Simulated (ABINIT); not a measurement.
# CsH (Fm-3m) in ABINIT: notebook

The runs below take CsH through single point, with LDA.

All numbers are computed with ABINIT 10.8.3 (patched build); they aren't measurements. Logs are shortened: lines on timing, memory, paths and dates and some standing lists are left out, and cuts for length are marked. The log counts tension as positive stress, the text compression.

**1. The structure**

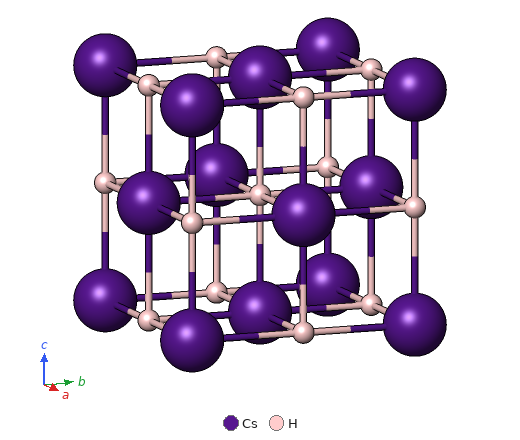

The structure, seen slightly off an axis (caesium purple, hydrogen pink).

**2. Single point, LDA**

File run.abi:

```
pp_dirpath "./"
pseudos "Cs.LDA_PW-JTH.xml, H.LDA_PW-JTH.xml"

acell 3*1.0 Angstrom
rprim
     0.0000000000     3.1880000000     3.1880000000
     3.1880000000     0.0000000000     3.1880000000
     3.1880000000     3.1880000000     0.0000000000
ntypat 2
znucl 55 1
natom 2
typat 1 2
xred
     0.0000000000     0.0000000000     0.0000000000
     0.5000000000     0.5000000000     0.5000000000

ecut 20.0
pawecutdg 40.0

kptopt 1
ngkpt 5 5 5
nshiftk 1
shiftk 0.0 0.0 0.0

ixc 7

nband 9
occopt 3
tsmear 0.00183747

nstep 100
tolvrs 1.0e-9

iomode 3
prtwf 0
prtden 0
prteig 0
prtebands 0
enunit 1
prtvol 2
```

Potentials or basis: JTH PAW LDA v2.0.

Run with:

```bash
$ abinit run.abi > log 2>&1
```

run.abo:

```text
.Version 10.8.3 of ABINIT
 Symmetries : space group Fm -3 m (#225); Bravais cF (face-center cubic)
================================================================================
 Values of the parameters that define the memory need of the present run
     intxc =       0    ionmov =       0      iscf =      17    lmnmax =      18
     lnmax =       6     mgfft =      36  mpssoang =       3    mqgrid =    3001
     natom =       2  nloc_mem =       2    nspden =       1   nspinor =       1
    nsppol =       1      nsym =      48    n1xccc =       1    ntypat =       2
    occopt =       3   xclevel =       1
       mpw =        1877          nfft =       46656          nkpt =          10
 PAW method is used; the additional fine FFT grid is defined by:
   mgfftf=        50    nfftf =    125000
================================================================================
================================================================================

--------------------------------------------------------------------------------
------------- Echo of variables that govern the present computation ------------
--------------------------------------------------------------------------------
 -outvars: echo values of preprocessed input variables --------
            acell      1.8897261259E+00  1.8897261259E+00  1.8897261259E+00 Bohr
              amu      1.32905430E+02  1.00794000E+00
             ecut      2.00000000E+01 Hartree
           enunit           1
              ixc           7
         kptrlatt        5    0    0      0    5    0      0    0    5
          kptrlen      4.25992725E+01
            natom           2
            nband           9
            ngfft          36      36      36
          ngfftdg          50      50      50
             nkpt          10
            nstep         100
             nsym          48
           ntypat           2
           occopt           3
        pawecutdg      4.00000000E+01 Hartree
           prtden           0
        prtebands           0
           prteig           0
           prtvol           2
            prtwf           0
            rprim      0.0000000000E+00  3.1880000000E+00  3.1880000000E+00
                       3.1880000000E+00  0.0000000000E+00  3.1880000000E+00
                       3.1880000000E+00  3.1880000000E+00  0.0000000000E+00
          spgroup         225
           tolvrs      1.00000000E-09
           tsmear      1.83747000E-03 Hartree
            typat      1  2
           useylm           1
           xangst      0.0000000000E+00  0.0000000000E+00  0.0000000000E+00
                       3.1880000000E+00  3.1880000000E+00  3.1880000000E+00
            xcart      0.0000000000E+00  0.0000000000E+00  0.0000000000E+00
                       6.0244468894E+00  6.0244468894E+00  6.0244468894E+00
             xred      0.0000000000E+00  0.0000000000E+00  0.0000000000E+00
                       5.0000000000E-01  5.0000000000E-01  5.0000000000E-01
            znucl       55.00000    1.00000

================================================================================

 chkinp: Checking input parameters for consistency.

================================================================================
== DATASET  1 ==================================================================

--- !DatasetInfo
iteration_state: {dtset: 1, }
dimensions: {natom: 2, nkpt: 10, mband: 9, nsppol: 1, nspinor: 1, nspden: 1, mpw: 1877, }
cutoff_energies: {ecut:  20.0, pawecutdg:  40.0, }
electrons: {nelect:   1.00000000E+01, charge:   0.00000000E+00, occopt:   3.00000000E+00, tsmear:   1.83747000E-03, }
[... 112 lines left out ...]
  6.06E-13
   0.2000  0.0000  0.0000    1  7.11125E-13 kpt; spin; max resid(k); each band:
  7.25E-15 3.80E-14 5.20E-16 5.20E-16 7.11E-13 3.10E-13 1.21E-15 1.21E-15
  5.45E-13
   0.4000  0.0000  0.0000    1  4.52056E-13 kpt; spin; max resid(k); each band:
  4.20E-15 6.96E-14 1.78E-16 1.78E-16 4.52E-13 2.16E-13 2.66E-15 2.66E-15
  2.27E-13
   0.2000  0.2000  0.0000    1  3.12489E-13 kpt; spin; max resid(k); each band:
  7.68E-15 2.72E-14 2.33E-15 2.33E-15 3.12E-13 2.94E-16 2.22E-13 7.88E-15
  9.13E-14
   0.4000  0.2000  0.0000    1  3.56318E-13 kpt; spin; max resid(k); each band:
  4.11E-15 4.87E-14 3.27E-15 2.55E-15 3.25E-13 1.05E-13 3.19E-14 5.54E-15
  3.56E-13
  -0.4000  0.2000  0.0000    1  4.43030E-09 kpt; spin; max resid(k); each band:
  2.94E-15 6.13E-14 5.70E-15 1.31E-15 3.73E-13 1.35E-14 2.76E-14 5.21E-15
  4.43E-09
  -0.2000  0.2000  0.0000    1  2.54105E-13 kpt; spin; max resid(k); each band:
  4.97E-15 5.27E-14 3.43E-15 3.07E-16 2.54E-13 1.72E-13 9.42E-15 7.20E-16
  3.09E-14
   0.4000  0.4000  0.0000    1  2.21204E-08 kpt; spin; max resid(k); each band:
  2.76E-15 2.04E-14 7.47E-15 7.46E-15 3.53E-14 2.42E-16 5.51E-14 2.89E-13
  2.21E-08
  -0.4000  0.4000  0.0000    1  1.87531E-13 kpt; spin; max resid(k); each band:
  3.25E-15 1.24E-14 2.82E-14 5.00E-15 1.88E-13 1.91E-14 2.69E-14 1.25E-14
  1.86E-13
  -0.4000  0.4000  0.2000    1  2.67710E-09 kpt; spin; max resid(k); each band:
  2.51E-15 3.17E-14 8.30E-15 1.31E-14 9.69E-14 1.00E-14 2.80E-14 3.43E-14
  2.68E-09
 reduced coordinates (array xred) for    2 atoms
       0.000000000000      0.000000000000      0.000000000000
       0.500000000000      0.500000000000      0.500000000000
 rms dE/dt=  0.0000E+00; max dE/dt=  0.0000E+00; dE/dt below (all hartree)
    1       0.000000000000      0.000000000000      0.000000000000
    2       0.000000000000      0.000000000000      0.000000000000

 cartesian coordinates (angstrom) at end:
    1      0.00000000000000     0.00000000000000     0.00000000000000
    2      3.18800000000000     3.18800000000000     3.18800000000000

 cartesian forces (hartree/bohr) at end:
    1     -0.00000000000000    -0.00000000000000    -0.00000000000000
    2     -0.00000000000000    -0.00000000000000    -0.00000000000000
 frms,max,avg= 0.0000000E+00 0.0000000E+00   0.000E+00  0.000E+00  0.000E+00 h/b

 cartesian forces (eV/Angstrom) at end:
    1     -0.00000000000000    -0.00000000000000    -0.00000000000000
    2     -0.00000000000000    -0.00000000000000    -0.00000000000000
 frms,max,avg= 0.0000000E+00 0.0000000E+00   0.000E+00  0.000E+00  0.000E+00 e/A
 length scales=  1.889726125908  1.889726125908  1.889726125908 bohr
              =  1.000000000000  1.000000000000  1.000000000000 angstroms
 Fermi (or HOMO) energy (eV) =   0.78502   Average Vxc (eV)=  -7.79082
 Eigenvalues (   eV  ) for nkpt=  10  k points:
 kpt#   1, nband=  9, wtk=  0.00800, kpt=  0.0000  0.0000  0.0000 (reduced coord)
 -21.75552   -8.12428   -8.12428   -8.12428   -2.09913    4.77528    4.77528    4.77528
   5.43178
 kpt#   2, nband=  9, wtk=  0.06400, kpt=  0.2000  0.0000  0.0000 (reduced coord)
 -21.72864   -8.45830   -8.15815   -8.15815   -1.50597    3.59273    4.91531    4.91531
   5.30103
 kpt#   3, nband=  9, wtk=  0.06400, kpt=  0.4000  0.0000  0.0000 (reduced coord)
 -21.68446   -8.92157   -8.21196   -8.21196   -0.45803    2.01522    4.43280    4.43280
   6.29227
 kpt#   4, nband=  9, wtk=  0.04800, kpt=  0.2000  0.2000  0.0000 (reduced coord)
 -21.71982   -8.44278   -8.22438   -8.22438   -1.45275    3.72964    4.03684    5.32679
   5.32679
 kpt#   5, nband=  9, wtk=  0.19200, kpt=  0.4000  0.2000  0.0000 (reduced coord)
 -21.68153   -8.76769   -8.32572   -8.28743   -0.92624    2.87997    3.82881    5.27003
   6.08589
 kpt#   6, nband=  9, wtk=  0.19200, kpt= -0.4000  0.2000  0.0000 (reduced coord)
 -21.66662   -8.87293   -8.43541   -8.26198   -0.57074    2.39137    4.06862    4.87979
   7.03394
 kpt#   7, nband=  9, wtk=  0.09600, kpt= -0.2000  0.2000  0.0000 (reduced coord)
 -21.69602   -8.68002   -8.35036   -8.18222   -0.91277    3.05402    3.67093    5.06192
   5.72854
 kpt#   8, nband=  9, wtk=  0.04800, kpt=  0.4000  0.4000  0.0000 (reduced coord)
 -21.66178   -8.81652   -8.38028   -8.38028   -1.34521    2.77245    4.56431    6.95748
   6.95748
 kpt#   9, nband=  9, wtk=  0.09600, kpt= -0.4000  0.4000  0.0000 (reduced coord)
 -21.65252   -8.78730   -8.55575   -8.36521   -1.15608    2.89826    4.54172    6.20322
   6.36847
 kpt#  10, nband=  9, wtk=  0.19200, kpt= -0.4000  0.4000  0.2000 (reduced coord)
 -21.65793   -8.75238   -8.54315   -8.37232   -0.92226    3.39650    3.49022    5.26080
   7.27373
 Total charge density [el/Bohr^3]
)     Maximum=    2.3224E-01  at reduced coord.    0.5000    0.5000    0.5000
)Next maximum=    2.1710E-01  at reduced coord.    0.5000    0.5000    0.5200
)     Minimum=    8.7979E-04  at reduced coord.    0.2600    0.2400    0.2400
)Next minimum=    8.7979E-04  at reduced coord.    0.2400    0.2600    0.2400
   Integrated=    1.0000E+01

--- !EnergyTerms
iteration_state     : {dtset: 1, }
comment             : Components of total free energy in Hartree
kinetic             :  5.77857761646360E+00
hartree             :  3.20848372274887E+00
xc                  : -1.25619337271650E+01
Ewald energy        : -1.64153609977453E+01
psp_core            :  1.23032818405521E+00
local_psp           : -1.00648993206044E+01
PAW spherical_terms :  7.65504137734160E+00
internal            : -2.11697631449055E+01
'-kT*entropy'       : -2.50356756589822E-13
total_energy        : -2.11697631449058E+01
total_energy_eV     : -5.76058601671964E+02
...

--- !EnergyTermsDC
iteration_state     : {dtset: 1, }
comment             : '"Double-counting" decomposition of free energy'
band_energy         : -3.53100227915772E+00
Ewald energy        : -1.64153609977453E+01
psp_core            :  1.23032818405521E+00
xc_dc               : -1.02207859379029E+01
PAW spherical_terms :  7.76705876627077E+00
internal            : -2.11697622644800E+01
'-kT*entropy'       : -2.50356756589822E-13
total_energy_dc     : -2.11697622644803E+01
total_energy_dc_eV  : -5.76058577714366E+02
...

--- !EnergyTermsWithPAWCore
iteration_state     : {dtset: 1, }
comment             : 'Components of total free energy, including PAW core contributions'
Total energy        : -7.78145637419417E+03
Total energy DC     : -7.78145637331375E+03
Total energy (eV)   : -2.11744214954448E+05
Total energy DC (eV): -2.11744214930491E+05
...

 Cartesian components of stress tensor (hartree/bohr^3)
  sigma(1 1)=  4.87292515E-05  sigma(3 2)=  0.00000000E+00
  sigma(2 2)=  4.87292515E-05  sigma(3 1)=  0.00000000E+00
  sigma(3 3)=  4.87292515E-05  sigma(2 1)=  0.00000000E+00

-Cartesian components of stress tensor (GPa)         [Pressure= -1.4337E+00 GPa]
- sigma(1 1)=  1.43366408E+00  sigma(3 2)=  0.00000000E+00
- sigma(2 2)=  1.43366408E+00  sigma(3 1)=  0.00000000E+00
- sigma(3 3)=  1.43366408E+00  sigma(2 1)=  0.00000000E+00

== END DATASET(S) ==============================================================
================================================================================

 -outvars: echo values of variables after computation  --------
            acell      1.8897261259E+00  1.8897261259E+00  1.8897261259E+00 Bohr
           etotal     -2.1169762264E+01
            fcart     -0.0000000000E+00 -0.0000000000E+00 -0.0000000000E+00
                      -0.0000000000E+00 -0.0000000000E+00 -0.0000000000E+00
            rprim      0.0000000000E+00  3.1880000000E+00  3.1880000000E+00
                       3.1880000000E+00  0.0000000000E+00  3.1880000000E+00
                       3.1880000000E+00  3.1880000000E+00  0.0000000000E+00
           strten      4.8729251525E-05  4.8729251525E-05  4.8729251525E-05
                       0.0000000000E+00  0.0000000000E+00  0.0000000000E+00
           xangst      0.0000000000E+00  0.0000000000E+00  0.0000000000E+00
                       3.1880000000E+00  3.1880000000E+00  3.1880000000E+00
             xred      0.0000000000E+00  0.0000000000E+00  0.0000000000E+00
                       5.0000000000E-01  5.0000000000E-01  5.0000000000E-01
 Calculation completed.
```

Run time: 5.5 s. Hardware: 1 thread of Arm Neoverse V1, shared host; peak memory 0.09 GiB.

Results:

* Free energy: -576.0586 eV
* Band gap on the k mesh: 2.47 eV, direct
* Valence electrons inside the program's atomic spheres: Cs 5.35; H 0.39

Levels at points of the mesh, in eV from the valence-band top:
```csv
k point,band 1,band 2,band 3,band 4,band 5,band 6,band 7,band 8,band 9
"(0.00, 0.00, 0.00)",-21.30,-7.67,-7.67,-7.67,-1.64,5.23,5.23,5.23,5.89
```

Caveat: the cutoff is too short for stress, so the log's stress isn't used; spin-orbit coupling is left out, which moves the levels of the heavy elements; an odd mesh through Γ misses points on the zone boundary, where band edges often lie. As with any semilocal functional, this LDA gap is likely too small.

**3. Single point, LDA**

File run.abi:

```
# Pseudopotentials
pp_dirpath "./"
pseudos "Cs.upf, H.upf"

# Structure
acell 4.5085128368 4.5085128368 4.5085128368 Angstrom
rprim
     0.0000000000     0.7071067812     0.7071067812
     0.7071067812     0.0000000000     0.7071067812
     0.7071067812     0.7071067812     0.0000000000
ntypat 2
znucl 55 1
natom 2
typat 1 2
xcart
     0.0000000000     0.0000000000     0.0000000000
     3.1880000000     3.1880000000     3.1880000000 Angstrom

# Plane-wave basis
ecut 761.918815 eV

# k points
kptopt 1
ngkpt 5 5 5
nshiftk 1
shiftk 0.0 0.0 0.0

# Exchange and correlation
ixc 7

# Bands and occupations
nband 9
occopt 3
tsmear 0.05 eV

# SCF cycle
nstep 100
tolvrs 1.0e-10

# Output
iomode 3
prtwf 0
prtden 0
prteig 0
prtebands 0
enunit 2
```

Potentials or basis: PseudoDojo NC SR LDA v0.4.1 standard.

Run with:

```bash
$ abinit run.abi > log 2>&1
```

It took 12 s on 1 thread of Arm Neoverse V1, shared host; peak memory 0.07 GiB.

Results (log left out):

| Quantity | Value |
| --- | --- |
| Free energy | -653.8046 eV |
| Pressure | -1.3 GPa |
| Band gap on the k mesh | 2.48 eV, direct |
| Valence electrons inside the program's atomic spheres | Cs 4.47; H 1.09 |

Levels at points of the mesh, in eV from the valence-band top:
```csv
k point,band 3,band 4,band 5,band 6,band 7,band 8
"(0.00, 0.00, 0.00)",-7.66,-7.66,-1.63,5.25,5.25,5.25
```

Caveat: spin-orbit coupling is left out, which moves the levels of the heavy elements; an odd mesh through Γ misses points on the zone boundary, where band edges often lie.
